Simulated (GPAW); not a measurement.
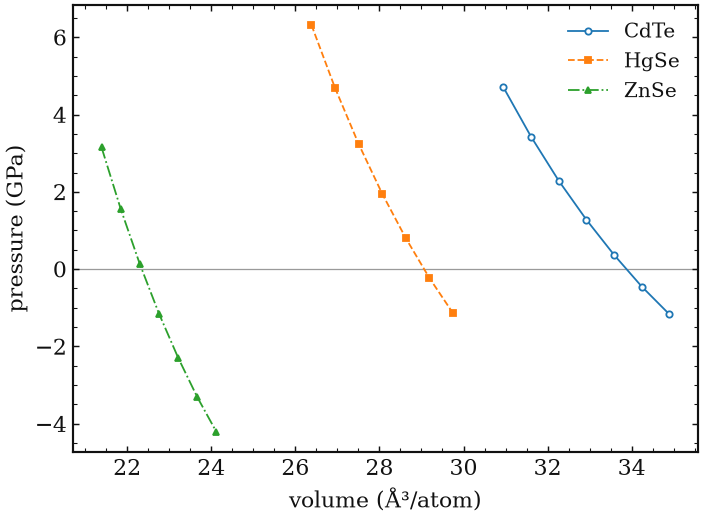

The plot gives the computed pressure against volume, with one curve for each compound, for CdTe, HgSe and ZnSe (all in space group F-43m (No. 216)).

How it was computed, with GPAW 26.7.0: PAW DFT in plane waves, on a grid or in atomic orbitals, no spin polarisation; energies at scaled volumes of the given cell, shape and fractions fixed, counted from the fit's minimum, third-order Birch-Murnaghan fit. Level: PBEsol.

| setting | value |
| --- | --- |
| occupations | Fermi–Dirac |
| smearing width | 0.05 eV |
| potentials | PAW data sets made by gpaw setup for the functional |
| wave cutoff | 600 eV |

Settings that differ: CdTe: k mesh 6×6×6; HgSe: k mesh 6×6×6; ZnSe: k mesh 7×7×7.

**Order the curves by fitted equilibrium volume, smallest first.**

ZnSe 22.351, HgSe 29.073, CdTe 33.879 Å³/atom.

**Order the curves by fitted bulk modulus, smallest first.**

CdTe 42.0, HgSe 51.2, ZnSe 65.4 GPa.

**For CdTe: how does the pressure vary with volume?**

It falls from 4.71 GPa at volume 30.95 Å³/atom to −1.17 GPa at 34.90 Å³/atom, and changes sign near 33.88 Å³/atom.

**For HgSe: how does the pressure vary with volume?**

It falls from 6.32 GPa at volume 26.38 Å³/atom to −1.14 GPa at 29.75 Å³/atom, and changes sign near 29.06 Å³/atom.

**For ZnSe: what does the pressure do across the range?**

It falls from 3.15 GPa at volume 21.39 Å³/atom to −4.21 GPa at 24.12 Å³/atom, and changes sign near 22.35 Å³/atom.

Keep in mind: spin-orbit coupling left out, heavy elements (HgSe).

Timing: 3 timed runs behind this (PBEsol equation of state; inputs of 2 atoms) took 75 s to 1.7 min of wall time each, on one thread of Arm Neoverse V1. The hosts were shared, so the times are rough.
